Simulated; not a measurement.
## Run report: WN$_{2}$, single-point calculation

The run: single-point calculation of WN$_{2}$ (3 atoms in the cell). Method and program: DFT PBEsol, scalar-relativistic, plane waves, PAW, no spin polarisation.

The structure derives from an entry of the Crystallography Open Database. Figures and captions count atoms from 1; the log counts them from 0 in places.

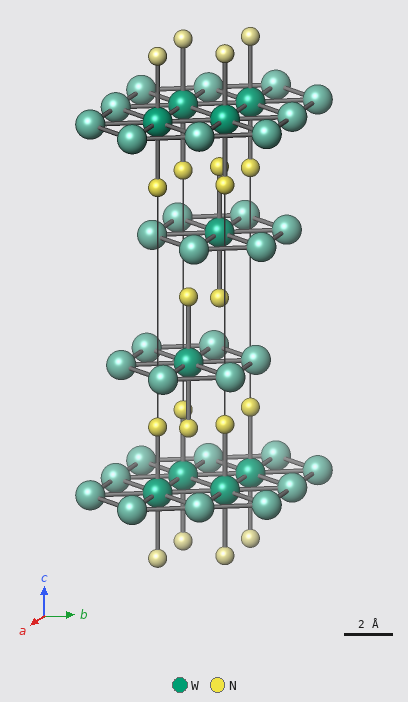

Figure 1. The structure (ball-and-stick view of the cell 3 times as large as that of the calculation, set on its symmetry axes, seen slightly off an axis; neighbours outside the cell are drawn fainter). An atom can appear more than once, as a periodic image.

## Key numbers

| quantity | value |
| --- | --- |
| outcome | converged |
| space group (tolerance 0.01 Å) | R-3m (166) |
| electrons treated | 24 |
| free energy | −11005.2164 eV |
| Fermi energy | 11.637 eV |
| gap on the k-point mesh | none (metallic) |
| pressure | −24.63 GPa |
| largest force (length of the vector) | 0.269 eV/Å |
| hardware | 4 threads of Arm Neoverse V1, 24 GiB of memory available, shared host |
| wall time | 0.94 s (CPU time 2.9 s) |
| peak memory | 0.35 GiB |

## Remarks

Spin–orbit coupling is left out, which matters for W. The cell is under a tension of 25 GPa at this level, so it is not at its equilibrium volume.

## The input
```yaml
crystal:
  lattice:
    - [1.4449992782, 0.8342707223, 5.4666700679]
    - [-1.4449992782, 0.8342707223, 5.4666700679]
    - [0.0, -1.6685414444, 5.4666700679]
  atoms:
    - { symbol: W, position: [0.0, 0.0, 0.0] }
    - { symbol: "N", position: [0.177, 0.177, 0.177] }
    - { symbol: "N", position: [0.823, 0.823, 0.823] }
basis:
  ecutwfc: 420
kpoints:
  mp_grid: { grid: [9, 9, 9] }
hamiltonian:
  xc: pbesol
scf:
  occupations: { method: gaussian, width: 0.1 }
output:
  forces: true
  stress: true
  eigenvalues: true
```

Command:
```bash
dft run input.yaml --threads 4 --pin off --max-ram 9216MiB --backend cpu --events-out ev --progress --plain --runs-dir out
```

## The program's output
```
basis.fft_grid_basis auto: the FFT boxes are laid along the combinations [[1, 0, -1], [0, 1, -1], [0, 0, 1]] of the cell's own vectors, 2.890, 2.890 and 5.716 Å long. The dense box has 20×20×40 points. Along the cell's own vectors, as sized, it would have 40×40×40, 4.00 times as many. Of the 12 symmetry operations that the crystal satisfies within crystal.symmetry.tolerance (time reversal apart; of a slab, those that keep its plane) the dense box along the cell's own vectors carries 12, and the one as laid loses 8 of those. basis.fft_grid_basis: typed keeps the cell's own vectors: state it where this run's energies or levels are differenced outside the engine with another run's, or held beside a run that keeps those vectors.
Engine: dft, aarch64-unknown-linux-gnu
Pseudopotentials: kind: paw
Pseudopotential: W, paw, valence charge 14, recommended cutoff 420 eV (normal), W.paw
Pseudopotential: N, paw, valence charge 5, recommended cutoff 420 eV (normal), N.paw
Functional definition: PBEsol
  exchange = pbesol_x
  correlation = pbesol_c
Crystal: 3 atoms, lattice volume = 39.541 Å³
Basis set: ecut = 420 eV, 781 PW (Γ), FFT grids on a1−a3, a2−a3, a3, exchange–correlation on 40×40×80 points (8 copies of the dense FFT grid, shifted against one another)
Bands: 16, of which v1, the nominal top of the filled ones, is band 12 counted from 1 (11 counted from 0)
Symmetry: 12 space group operations
Space group: R-3m (ITA 166), of the structure as read, at distance tolerance 3.4e-5 Å
k-points: 85 of 729
Non-local potential: W, projectors of the file, l = 0: 3, l = 1: 2, l = 2: 2, l = 3: 1
Non-local potential: N, projectors of the file, l = 0: 2, l = 1: 2, l = 2: 1
PAW form: soft (Blöchl's): semilocal exchange-correlation on the pseudo side does not see the compensation charge
PAW frozen core: W, regenerated for the run's functional, and the local potential with it (the file was generated under x = pbe(κ = 0.804, μ = 0.2195149727645171), c = pbe(β = 0.06672455060314922))
PAW frozen core: N, regenerated for the run's functional, and the local potential with it (the file was generated under x = pbe(κ = 0.804, μ = 0.2195149727645171), c = pbe(β = 0.06672455060314922))
PAW one-centre angular grid: W, 590 points (default); XC on 64 Gauss nodes
PAW one-centre angular grid: N, 110 points (default); XC on 64 Gauss nodes
Initial density: superposition of atomic densities (neutral atoms: chi_scale 0, normalization atom), corrected by the library's trained network
Initial wavefunctions: pseudopotential atomic-orbital guess
Functional: x = pbesol(κ = 0.804, μ = 0.12345679012345678), c = pbesol(β = 0.046)
SCF iter   1: F=—  HF=-11005.228697 eV  |F-HF|=—  |Δ(HF+E_count)|=         —  Δρ=1.43e-2  dr2=3.94e-2  ethr=1.77e-3  ⟨swp⟩=5.1  Hψ=5888  notcnv=0
preconditioner: auto → none  [metal: Δε(μ)=0.023 eV  Ē_g=8.065 eV  σ=0.100 eV  W_gap=0.13  n_scr=4 (ndim 8)  ℏωp=23.6 eV  f_vac=0.000  D(μ)=1.94/eV (n_scr^D=22)  sad-step TF]
SCF iter   2: F=—  HF=-11005.219596 eV  |F-HF|=—  |Δ(HF+E_count)|=   9.10e-3  Δρ=6.04e-3  dr2=1.42e-2  ethr=1.64e-4  ⟨swp⟩=1.0  Hψ=2040  notcnv=0
SCF iter   3: F=—  HF=-11005.216437 eV  |F-HF|=—  |Δ(HF+E_count)|=   3.16e-3  Δρ=1.40e-3  dr2=3.94e-4  ethr=5.92e-5  ⟨swp⟩=2.4  Hψ=1965  notcnv=0
SCF iter   4: F=—  HF=-11005.216412 eV  |F-HF|=—  |Δ(HF+E_count)|=   2.50e-5  Δρ=3.74e-4  dr2=9.06e-5  ethr=1.64e-6  ⟨swp⟩=2.3  Hψ=2032  notcnv=0
SCF iter   5: F=—  HF=-11005.216422 eV  |F-HF|=—  |Δ(HF+E_count)|=   1.05e-5  Δρ=1.11e-4  dr2=6.80e-6  ethr=3.77e-7  ⟨swp⟩=1.0  Hψ=1360  notcnv=0
SCF iter   6: F=—  HF=-11005.216422 eV  |F-HF|=—  |Δ(HF+E_count)|=   2.80e-7  Δρ=2.28e-5  dr2=1.45e-7  ethr=2.83e-8  ⟨swp⟩=2.2  Hψ=1905  notcnv=0
SCF iter   7: F=-11005.216422 eV  HF=-11005.216422 eV  |F-HF|=1.13e-9  |Δ(HF+E_count)|=   3.55e-8  Δρ=3.58e-6  dr2=2.47e-9  ethr=4.17e-10  ⟨swp⟩=4.3  Hψ=4461  notcnv=0
SCF 1 converged in 7 iterations: F = -11005.216422 eV  dr2 = 2.47e-9
  greatest PAW one-centre occupation: 1.000 electrons in one spin orbital (limit 2), on the W atom at site 0 (counted from 0), in its partial waves of l = 0
```

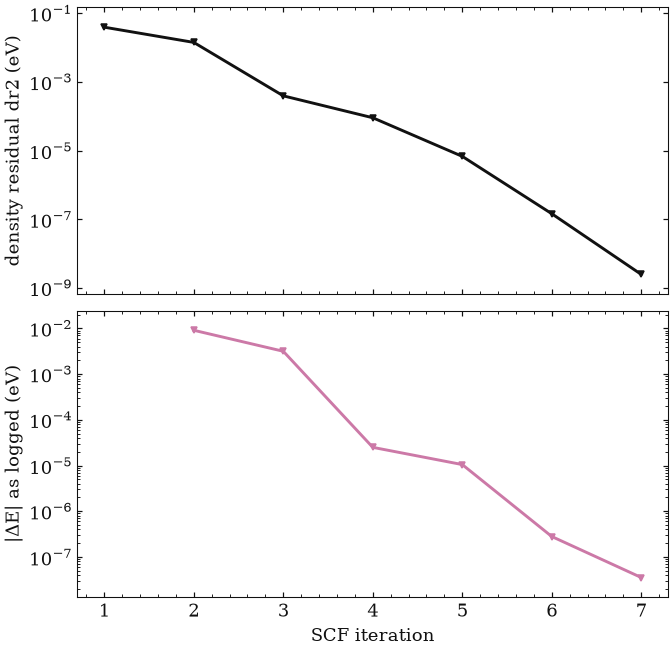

Figure 2. Convergence of the self-consistent field: density residual dr2 and size of the energy change against the SCF iteration. The residual falls at every step.

```
SCF converged after 7 iterations
Free energy (F): -11005.216422 eV
Harris-Foulkes:  -11005.216422 eV  (|F-HF|=1.13e-9)
Internal energy: -11005.205220 eV  (E = F + TS)
E sigma→0 (E₀):  -11005.210821 eV
Entropy (-TS):   -0.011203 eV (-3.734 meV/atom)
Fermi energy:    11.637273 eV
--- Per-component energies (eV) ---
  E_band       = -202.442522
  E_kinetic    = 683.634686
  E_local      = -1247.128941  (includes V_loc(G=0)·N_el)
  E_nonlocal   = 98.715585
  E_hartree    = 401.046184
  E_xc         = -375.523037
  E_vxc        = -379.140037  (∫ρ·V_xc dr)
  E_paw        = -8676.743352  (= ΣΔE_a)
  E_vpaw       = -160.616801  (= ΣTr[D̂ρ^β])
  E_aug_tail   = 0.000082  (compensation charges beyond the density's cutoff)
  E_ewald      = -1889.484417
  E_core_change = 0.277990  (= ΣΔE_core)
  E_smearing   = -0.011203  (= −TS)
  E_closure    = 0.000000  (closes the sum)
  Σ components = -11005.216422   (vs F -11005.216422, Δ=0.00e0)
--- Forces (eV/Å), atoms counted from 1 ---
  atom   1  W      0.00000000     0.00000000     0.00000000
  atom   2  N      0.00000000     0.00000000     0.26929664
  atom   3  N      0.00000000    -0.00000000    -0.26929664
  max |Σ_I F_I| component: 1.11e-16 eV/Å
--- Stress (GPa, compression-positive) ---
      -25.974521       0.000000       0.000000
        0.000000     -25.974521       0.000000
        0.000000       0.000000     -21.925991
  P = ⅓ Tr σ = -24.6250 GPa (-246.250 kbar)
--- Band table (eV; the first three rows and the last of 85) ---
  k-point 0: bands = ["-62.7788", "-27.2412", "-26.3978", "-26.3978", "-8.4739", "3.5373", "5.2903", "6.4252", "6.4252", "7.3130", "10.6186", "11.3565", "11.3565", "13.6500", "13.9250", "13.9250"]
  k-point 1: bands = ["-62.7722", "-27.2294", "-26.4878", "-26.4188", "-8.2665", "3.1370", "5.0887", "5.7999", "6.1503", "8.9011", "10.7872", "11.0065", "11.7547", "12.9550", "13.2852", "13.8504"]
  k-point 2: bands = ["-62.7553", "-27.1994", "-26.7112", "-26.4717", "-7.6568", "1.3778", "4.9781", "5.5572", "7.0034", "10.0140", "10.3896", "11.2048", "11.7919", "12.5754", "12.8884", "13.5740"]
  k-point 84: bands = ["-62.7722", "-27.2299", "-26.4878", "-26.4188", "-8.2287", "2.7231", "4.5205", "6.1633", "6.8937", "8.7558", "10.9022", "11.2928", "11.7262", "13.3051", "13.5961", "13.8040"]
```

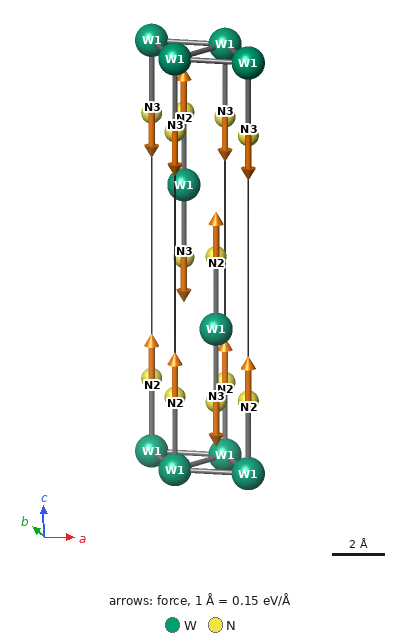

Figure 3. Forces on the atoms as orange arrows (ball-and-stick view of the cell 3 times as large as that of the calculation, set on its symmetry axes, seen slightly off an axis; atoms are numbered from 1 in the order of the input). The largest act on N2, N3 (0.27 eV/Å). The geometry is not a stationary point of this energy.

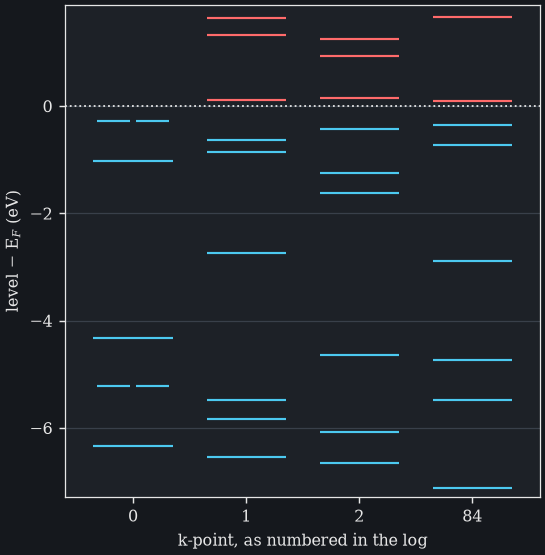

Figure 4. Kohn–Sham levels near the Fermi level (dotted) at the few k-points that the log prints; levels within 0.02 eV of each other stand side by side. The system is metallic on the full mesh.
